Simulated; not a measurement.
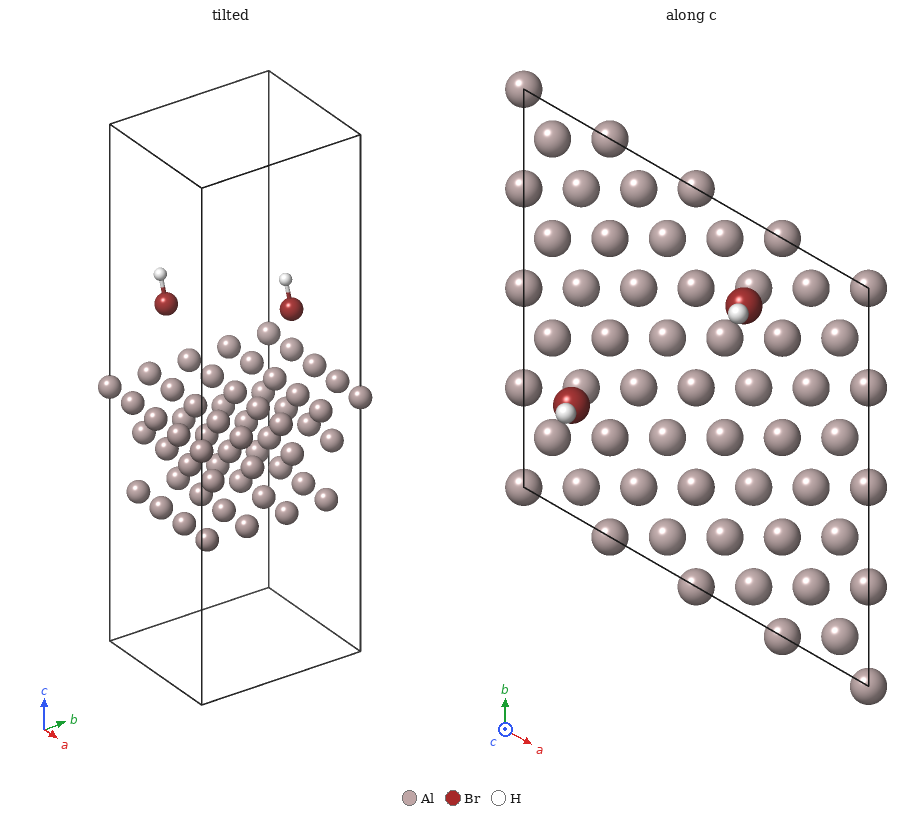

This ball-and-stick model is shown slightly off an axis and along the c axis. The wireframe shows the simulation cell. Cell: a = 11.429 Å, b = 11.429 Å, c = 24.195 Å, α = 90.00°, β = 90.00°, γ = 120.00°.

Write a short crystallographic description.

- It has the composition Al24HBr.
- One cell contains 48 Al, 2 H, 2 Br, 52 atoms in all.
- The neighbours of Br is one H at about 1.4 Å. The coordination shell of H holds one Br at about 1.4 Å.
- The bonds build separate HBr groups; Al atoms stand without bonds in the drawing.

Origin of the cell: a structure based on an entry of the Crystallography Open Database, from which, or from its relaxed cell, a slab was cut and an adsorbate added. The atoms were relaxed in a fixed cell with the program, DFT PBE, scalar-relativistic, plane waves, PAW, but for 16 held in place.

The PBE relaxation behind this (52 atoms in its input) took 11 min of wall time on 4 threads of Intel Xeon at 2.5 GHz (Skylake/Cascade Lake), with a peak memory of 7.4 GiB. The host was shared, so the time is rough. The program was a development build.
